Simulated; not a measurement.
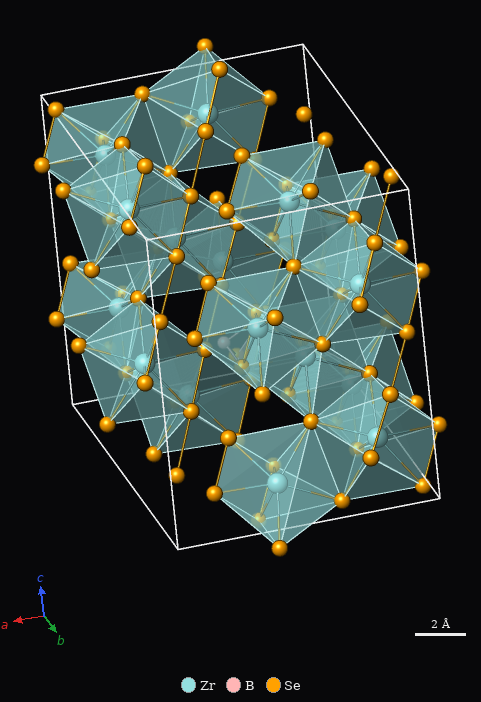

The input geometry (polyhedral view of the cell of the calculation, seen at an oblique angle; polyhedra are completed across the faces of the cell). An atom can appear more than once, as a periodic image.

# Single-point calculation of Zr16BSe47 (part 1 of 2)

System: Zr16BSe47 (defect cell, 64 atoms in the cell).
Method: DFT PBE, scalar-relativistic, plane waves, PAW, spin-polarised.

The structure derives from an entry of the Crystallography Open Database.

### What the program printed
```
Warning: checkpoint.read: spin seed differs: saved 57b15b201012…, current ec00cef56297…; the loaded state replaces the seed-built initial guess (but the starting_ns of a DFT+U solve that opens without the state's occupation matrices), so the run may converge into the producing seed's basin, or, where the symmetry group that follows from this deck's starting moments and starting_ns does not hold the saved magnetisation, lose that magnetisation at its first build. Where atoms have moved since the state was saved, this difference can also decide whether moments are moved with them. A self-consistent run of this deck without the state starts from its starting moments and, under a DFT+U term, its starting_ns
scf.n_extra_bands = 23 over 474 filled bands (N_el = 947.0): the run solves 497 bands
Engine: dft, aarch64-unknown-linux-gnu
Pseudopotentials: kind: paw
Pseudopotential: Zr, paw, valence charge 12, recommended cutoff 420 eV (normal), Zr.paw
Pseudopotential: B, paw, valence charge 3, recommended cutoff 420 eV (normal), B.paw
Pseudopotential: Se, paw, valence charge 16, recommended cutoff 420 eV (normal), Se.paw
Functional definition: PBE
  parameter kappa = 0.804
  parameter beta = 0.06672455060314922
  exchange = pbe_x(kappa = kappa, mu = beta*pi^2/3)
  correlation = pbe_c(beta = beta)
Crystal: 64 atoms, lattice volume = 1519.484 Å³
Basis set: ecut = 420 eV, 29655 PW (Γ), exchange–correlation on 150×162×180 points (8 copies of the dense FFT grid, shifted against one another)
Bands: 497, of which v1, the nominal top of the filled ones, is band 474 counted from 1 (473 counted from 0)
Symmetry: 1 space group operations
Space group: P1 (ITA 1), of the structure as read, at distance tolerance 1.1e-4 Å
k-points: 1
Non-local potential: Zr, projectors of the file, l = 0: 3, l = 1: 2, l = 2: 2, l = 3: 2
Non-local potential: B, projectors of the file, l = 0: 2, l = 1: 2, l = 2: 1
Non-local potential: Se, projectors of the file, l = 0: 2, l = 1: 2, l = 2: 3, l = 3: 1
PAW form: soft (Blöchl's): semilocal exchange-correlation on the pseudo side does not see the compensation charge
PAW one-centre angular grid: Zr, 590 points (default); XC on 64 Gauss nodes
PAW one-centre angular grid: B, 110 points (default); XC on 64 Gauss nodes
PAW one-centre angular grid: Se, 590 points (default); XC on 64 Gauss nodes
Initial density: read from a saved state, or passed on in memory by an earlier SCF of this step, an earlier step, the calling program or the single point that the run made first
Stability of the state it starts from, as read at its close in the collinear treatment: not read negative (Ritz values of 1 − χ₀K, real part plus size of imaginary part, from 1.1 to 1.1, by its mixing steps under no symmetry); its run was given moments
Initial wavefunctions: pseudopotential atomic-orbital guess
Functional: x = pbe(κ = 0.804, μ = 0.2195149727645171), c = pbe(β = 0.06672455060314922)
iter 1 solved again at ethr=7.66e-9 eV; its pass at ethr=3.10e-3 eV (dr2=7.26e-5 eV) is discarded
SCF iter   1: F=—  HF=-324208.419047 eV  |F-HF|=—  |Δ(HF+E_count)|=         —  Δρ=2.55e-7 (↑2.52e-7 ↓2.55e-7)  dr2=1.36e-8  dr2_m=6.00e-11  M=-0.000 μB ∫|m|=0.000 μB  β_m=0.30  ethr=7.66e-9  ⟨swp⟩=3.0  Hψ=6788  notcnv=0
preconditioner: auto → Kerker (q_TF=auto, 2.522 Å⁻¹)  [metal: Δε(μ)=0.000 eV  Ē_g=6.949 eV  σ=0.050 eV  W_gap=0.00  n_scr=410 (ndim 8)  ℏωp=17.8 eV  f_vac=0.060  D(μ)=22.57/eV (n_scr^D=112)]
spin=Collinear: Kerker preconditioning applied to the charge; magnetization (m = ρ↑ − ρ↓) channel mixes plain (no charge-response kernel on spin).
SCF iter   2: F=-324208.419047 eV  HF=-324208.419047 eV  |F-HF|=6.40e-9  |Δ(HF+E_count)|=   3.69e-8  Δρ=1.87e-7 (↑1.79e-7 ↓1.87e-7)  dr2=8.81e-9  dr2_m=5.50e-11  M=-0.000 μB ∫|m|=0.000 μB  ethr=1.44e-12  ⟨swp⟩=6.0  Hψ=4070  notcnv=0
SCF 1 converged in 2 iterations: F = -324208.419047 eV  dr2 = 8.81e-9
  greatest PAW one-centre occupation: 1.000 electrons in one spin orbital (limit 2), on the Se atom at site 46 (counted from 0), in its partial waves of l = 2
NSCF: frozen V_eff on 1 k-points
SCF converged after 2 iterations
Stability not told: one more pass did not bear out a value that the check read (along that value's direction the trial steps together read 1.4e-1, that pass 1.5e-1); the value that it reports is 1.4e-1: no lower mode is shown, and none is ruled out
Magnetization: -0.0003 μB (473.4998 up, 473.5002 down)
Absolute magnetization: 0.0004 μB (∫|ρ↑−ρ↓|, with the PAW one-centre terms)
Spin contamination: 0.0000 ħ² per cell (⟨S²⟩ above its minimum at these occupations)
Per-site moments (μB) at R_I (Å): [(-5.919374450024904e-7, 1.1096810738516214), (1.2973379570238971e-6, 1.1154134822899489), (5.302751242256726e-7, 1.1293698271338801), (2.8405359011063537e-7, 1.1081116615749202), (8.728359737323353e-7, 1.1298769493254843), (2.2901127875094809e-7, 1.1275053390177272), (1.2951479952669888e-6, 1.1095713342208675), (8.840198190197295e-7, 1.1282654083514525), (-6.712878554206203e-6, 1.106681758694997), (-5.386924759186677e-8, 1.1257327845625216), (4.115707624767232e-8, 1.126139792122917), (2.0273866483897552e-7, 1.1258661335819558), (9.845201863210007e-7, 1.1193506970004197), (4.103542674138724e-8, 1.1260325930990098), (7.623031281245032e-7, 1.086279891911434), (6.208851820678972e-7, 1.1258338927983533), (-4.773758630208269e-6, 0.8784282932427209), (-1.383291725663206e-5, 1.1293707721674204), (-5.869978078599851e-6, 1.1077158733009838), (-1.6100907064589243e-5, 1.1298582505643213), (-6.154801007081613e-6, 1.1298578269026192), (-1.3591226038134562e-5, 1.127448913992583), (-2.5479915949941073e-6, 0.8784282932427209), (-1.670936858684128e-5, 1.129913743487913), (-7.864892733033993e-6, 1.1285329599553116), (-1.5124455189368448e-5, 1.1409760164757077), (-1.2336881410169815e-5, 1.1485151725097593), (-9.411041498063375e-6, 1.133513961508986), (-1.2871396424149574e-5, 1.141341474708499), (-1.3838855510430108e-5, 1.1484120330976784), (-1.3482195361915788e-5, 1.1360766515580023), (-1.431113567424926e-5, 1.1500798375286085), (-8.812532771466161e-8, 0.9872622540554649), (-1.7257821587915268e-6, 0.9824608629679101), (3.286822630874692e-7, 0.9834058468738429), (-1.4058783206745498e-6, 0.9829688394330488), (-1.5210221886602765e-7, 0.9845401946421839), (-2.1181918835618037e-6, 0.9812454096409389), (-6.093763882825042e-7, 0.9809954665620685), (-1.8581675435047191e-6, 0.984731801469767), (-3.1772397159572552e-6, 1.1005390386518805), (-2.7671971062251196e-6, 1.1046308131503877), (-8.011918047811476e-7, 1.0818650144237747), (-6.225008133303278e-6, 1.1009954474739445), (-2.5161308652895828e-6, 1.086930466944371), (-3.402658347695051e-6, 1.0619615239474018), (-5.752926012323954e-7, 0.8990500561931941), (-4.2766612109624215e-6, 1.0872606209292404), (-4.071545262263095e-7, 0.9872622540554649), (-1.0111882228466857e-6, 0.9824608629679101), (3.165513851042343e-7, 0.9834058468738429), (-7.772210033156554e-7, 0.9829688394330488), (-1.519117978164644e-7, 0.9845401946421839), (-1.0996375046625063e-6, 0.9812454096409389), (-4.6028975047676816e-7, 0.9809954665620685), (-8.113285315541253e-7, 0.984731801469767), (-5.558473067290782e-6, 1.1005390386518805), (-5.725599722190371e-7, 0.8835866754687964), (-2.462549695449706e-6, 1.0818650144237747), (-3.4099232601147063e-6, 1.1009954474739445), (-3.6105813253926922e-6, 1.086930466944371), (-3.4246215216448007e-7, 1.0619615239474018), (-2.0459820398843436e-6, 1.0865386187951795), (-2.226646114625258e-6, 1.0872606209292404)]
Free energy (F): -324208.419047 eV
Harris-Foulkes:  -324208.419047 eV  (|F-HF|=6.40e-9)
Internal energy: -324208.390837 eV  (E = F + TS)
E sigma→0 (E₀):  -324208.404942 eV
Entropy (-TS):   -0.028209 eV (-0.441 meV/atom)
Fermi energy:    9.421073 eV
--- Per-component energies (eV) ---
  E_band       = -19372.895648
  E_kinetic    = 10940.287653
  E_local      = -128417.332993  (includes V_loc(G=0)·N_el)
  E_nonlocal   = -26715.255788
  E_hartree    = 61773.283045
  E_xc         = -7533.918706
  E_vxc        = -7730.612360  (∫ρ·V_xc dr)
  E_paw        = -137170.145887  (= ΣΔE_a)
  E_vpaw       = 9003.483003  (= ΣTr[D̂ρ^β])
  E_aug_tail   = -0.027640  (compensation charges beyond the density's cutoff)
  E_ewald      = -97085.280522
  E_smearing   = -0.028209  (= −TS)
  E_closure    = 0.000000  (closes the sum)
  Σ components = -324208.419047   (vs F -324208.419047, Δ=0.00e0)
--- Forces (eV/Å), atoms counted from 1 ---
  atom   1  Zr     0.01034260     0.00566843     0.02747619
  atom   2  Zr    -0.00889858    -0.01552701    -0.01423473
  atom   3  Zr     0.00186659     0.00119056    -0.00000130
  atom   4  Zr    -0.03533977     0.00345099    -0.01478008
  atom   5  Zr    -0.00279824     0.01388051    -0.00436729
  atom   6  Zr    -0.01190376    -0.00204844     0.01015927
  atom   7  Zr    -0.00481365     0.02643059     0.01477869
  atom   8  Zr    -0.00466024    -0.00668681     0.01331263
  atom   9  Zr     0.01344540     0.02995999     0.00707570
  atom  10  Zr     0.00728295     0.00003684    -0.00360517
  atom  11  Zr     0.00539749    -0.00955892    -0.00336287
  atom  12  Zr     0.00517048    -0.00643440    -0.00557318
  atom  13  Zr     0.01585648    -0.01180316    -0.00751883
  atom  14  Zr     0.00783307     0.00119498     0.00455266
  atom  15  Zr     0.02588557    -0.01698717    -0.03644141
  atom  16  Zr     0.00871590    -0.00214202     0.00080098
  atom  17  B     -0.01939836    -0.00547922     0.02242694
  atom  18  Se     0.00146684    -0.00316742    -0.01019206
  atom  19  Se    -0.00200057     0.00927738    -0.00155282
  atom  20  Se     0.00712728     0.00397075    -0.01108838
  atom  21  Se    -0.00554172     0.00914279    -0.02704680
  atom  22  Se     0.00456381     0.00177992    -0.00363811
  atom  23  Se     0.00820695    -0.01479791    -0.02372651
  atom  24  Se    -0.01812142     0.00190356    -0.01626075
  atom  25  Se    -0.00714323    -0.00403394    -0.00120579
  atom  26  Se    -0.00481278     0.00469499     0.00173132
  atom  27  Se    -0.00271227    -0.00103056    -0.00104061
  atom  28  Se     0.00399531    -0.00560923    -0.00757301
  atom  29  Se     0.00967759    -0.01748158    -0.00966832
  atom  30  Se    -0.00290525    -0.00393859     0.00895184
  atom  31  Se     0.00125067    -0.00339357    -0.00175156
  atom  32  Se    -0.01636275     0.00194461     0.00242900
  atom  33  Se     0.00310801    -0.02256660     0.00329321
  atom  34  Se     0.00180907     0.00047156     0.00115963
  atom  35  Se     0.00268966     0.00358916    -0.00251767
  atom  36  Se     0.00189376     0.00273580     0.00169093
  atom  37  Se    -0.00119993    -0.00142036     0.01206798
  atom  38  Se    -0.00612252     0.00326257    -0.00689354
  atom  39  Se    -0.01031403    -0.00189964     0.01238324
  atom  40  Se     0.00202160    -0.00246892    -0.00207981
  atom  41  Se    -0.00851377     0.01197649     0.00434710
  atom  42  Se    -0.01415218     0.00601660     0.00443695
  atom  43  Se     0.00168043    -0.00340110     0.00971367
  atom  44  Se    -0.01229195    -0.00050532     0.01153198
  atom  45  Se    -0.00020850    -0.01057169     0.02116793
  atom  46  Se     0.01565405    -0.00142527     0.00346796
  atom  47  Se    -0.00941864    -0.00262688    -0.02569423
  atom  48  Se     0.00323876     0.00172968     0.00390213
  atom  49  Se     0.00189522     0.00048937    -0.00710742
  atom  50  Se     0.00211667     0.00647004     0.00042688
  atom  51  Se    -0.00423150    -0.00005652    -0.00275106
  atom  52  Se    -0.00430321     0.00308177     0.00569192
  atom  53  Se    -0.00423907     0.00258670     0.00261639
  atom  54  Se    -0.00470940     0.00198787     0.00226533
  atom  55  Se     0.00090373     0.01214634    -0.00493627
  atom  56  Se    -0.01071901     0.00788162    -0.00028813
  atom  57  Se     0.00842872     0.01484695     0.00432264
  atom  58  Se     0.04460906     0.00273346     0.02290812
  atom  59  Se     0.01822624     0.00214980    -0.00080330
  atom  60  Se     0.01461054     0.00022877     0.01147704
  atom  61  Se     0.00050804    -0.01291518     0.00722157
  atom  62  Se    -0.01090878    -0.00581438    -0.00896759
  atom  63  Se    -0.00902206    -0.00659950    -0.00156587
  atom  64  Se    -0.00371370     0.00347493     0.00840683
  max |Σ_I F_I| component: 3.98e-5 eV/Å
--- Band table (eV) ---
```

Timing: a run of the calculation behind this (64 atoms in its input, 2 SCF iterations) took 3.4 min of wall time on 8 threads of Arm Neoverse V2, with a peak memory of 6.6 GiB. Command: `dft run input.yaml --threads 8 --pin off --max-ram 16384MiB --backend cpu --events-out ev --progress --plain --runs-dir out`. The host was shared, so the time is rough. The program was a development build.
